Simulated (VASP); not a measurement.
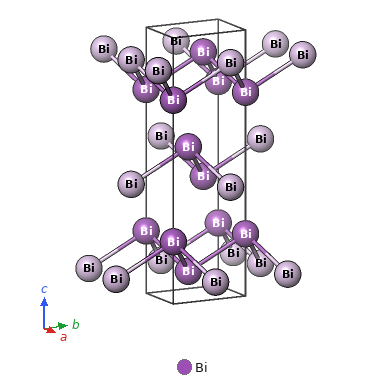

Bi, α-arsenic (A7) type, space group R-3m (No. 166), a = 4.535 Å, b = 4.535 Å, c = 11.814 Å, α = 90.00°, β = 90.00°, γ = 120.00°. This ball-and-stick model is shown slightly off an axis. The edges of the conventional unit cell are marked. Atoms just outside the outline that bond to atoms inside are added, in fainter colours. This one geometry was run with four functionals. The cell is a structure as deposited in the Crystallography Open Database.

Alike in all runs: VASP 6.6.1; cutoff 520 eV; k mesh 8 × 8 × 8 on the run's cell of 2 atoms; occupations gaussian, width 0.02 eV; no spin polarisation; no spin-orbit coupling. LDA runs use LDA potentials, the others PBE ones. All runs are metallic.

| level | pressure (GPa) |
| --- | --- |
| r2SCAN | 1.2 |
| LDA | -1.4 |
| PBEsol | ? |
| PBE | 2.1 |

Q: Fill in the row of PBEsol.

A: Pressure -0.3 GPa. That is between LDA and r2SCAN in pressure.

Q: Order the levels by the equilibrium volume that these pressures point to, smallest first.

A: LDA (-1.4 GPa), PBEsol (-0.3 GPa), r2SCAN (1.2 GPa), PBE (2.1 GPa). A higher pressure at one volume points to a larger equilibrium volume, as long as the bulk moduli are alike; rows a few tenths of a GPa apart can't be told apart.

Caveat: rows whose functional differs from that of their potentials carry a shift in pressure and volume, which can reorder them; spin-orbit coupling is left out, which matters for Bi, in volumes and forces too.

Wall time of the runs with 2 atoms in the input: PBEsol band structure, 75 s; LDA band structure, 78 s; PBE band structure, 87 s; r2SCAN band structure, 4.8 min. They ran on one MPI rank of Intel Xeon Platinum 8559C (Emerald Rapids). Launch command: `mpirun -np 1 vasp_std > vasp.out`. This isn't a like-for-like benchmark. The hosts were shared with other jobs, which can slow a run.
